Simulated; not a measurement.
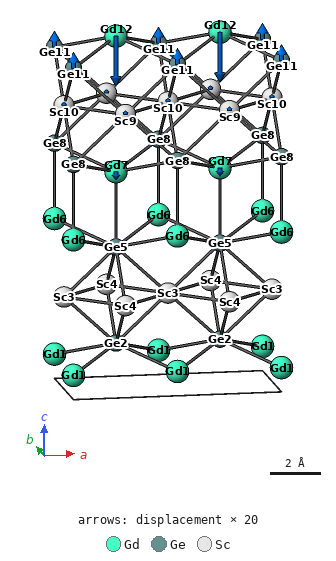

A constrained relaxation of a slab of composition GdScGe (cut from the I4/mmm phase). The starting structure is drawn; blue arrows show the displacements, magnified 20 times.

The picture is a ball-and-stick view of the 2 × 1 repeat of the cell, outlined in the plane, without the vacuum, seen slightly off an axis.

The slab is the (0 0 1) face of GdScGe. 6 atoms are held fixed.

These are results of an electronic-structure code, DFT PBE, scalar-relativistic, plane waves, PAW, not measurements. (plane-wave cutoff 420 eV; k-point mesh 7 × 7 × 1; occupations gaussian; smearing width 0.1 eV; collinear spin; dipole correction; atoms relaxed in a fixed cell; force threshold 0.03 eV/Å; at most 70 steps)

### What happened in the run?

Gd12 moves most: 0.10 Å along the normal (−c). By element the largest moves are Gd 0.10 Å, Ge 0.03 Å, Sc 0.01 Å. The lattice vectors keep their values. Near-neighbour distances that change, for instance: Sc10–Gd12 3.510 → 3.421 Å, Ge11–Gd12 3.120 → 3.087 Å, Gd7–Sc10 3.510 → 3.532 Å, Ge5–Gd7 3.101 → 3.082 Å. Bond angles that change, for instance: Ge11–Gd12–Ge11 149.7° → 154.7°. Over 3 geometry steps the energy falls by 34.4 meV per cell of the calculation. The largest force component left free by the constraints goes from 0.51 to 0.0047 eV/Å. Cost: 4.4 min on 8 threads of Arm Neoverse N1, on a shared host, peak memory 3.2 GiB.
